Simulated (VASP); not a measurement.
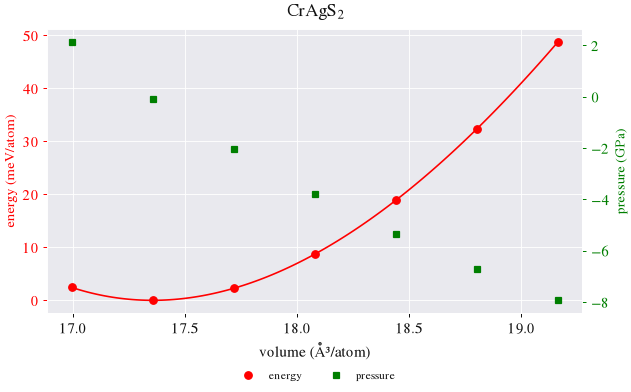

Energy and pressure against volume for CrAgS₂, space group R3m (No. 160).

A third-order Birch–Murnaghan fit gives V0 = 17.36 Å³/atom, B0 = 100 GPa and B′ = 4.7. The energy is 2.45 meV/atom at volume 16.99 Å³/atom and 48.80 meV/atom at 19.16 Å³/atom; the lowest computed point is at volume 17.36 Å³/atom (0.00 meV/atom), in a single well. The pressure falls from 2.14 GPa at volume 16.99 Å³/atom to −7.93 GPa at 19.16 Å³/atom, and changes sign near 17.35 Å³/atom.

How it was computed, with VASP 6.6.1: plane-wave DFT, collinear spins; energies at scaled volumes of the given cell, shape and fractions fixed, counted from the fit's minimum, third-order Birch-Murnaghan fit. Level: PBEsol, collinear spin.

k mesh 9×9×9; occupations Fermi–Dirac; smearing width 0.05 eV; potentials VASP PAW PBE potentials, recommended; wave cutoff 520 eV.

Cell as given: a = 7.119 Å, b = 7.119 Å, c = 7.119 Å, α = 28.44°, β = 28.44°, γ = 28.44°; 4 atoms.

Keep in mind: the atomic fractions, and in a volume scan the shape, are frozen while scaling, which makes layered, chain and framework solids too stiff.

Wall times with 4 atoms in the input: PBEsol equation of state (7 runs), 17 min to 2.1 h each; PBEsol single point, 18 min. They ran on one MPI rank of Intel Xeon Platinum 8375C (Ice Lake). Launch command: `mpirun -np 1 vasp_std > vasp.out`. This isn't a like-for-like benchmark. The hosts were shared with other jobs.
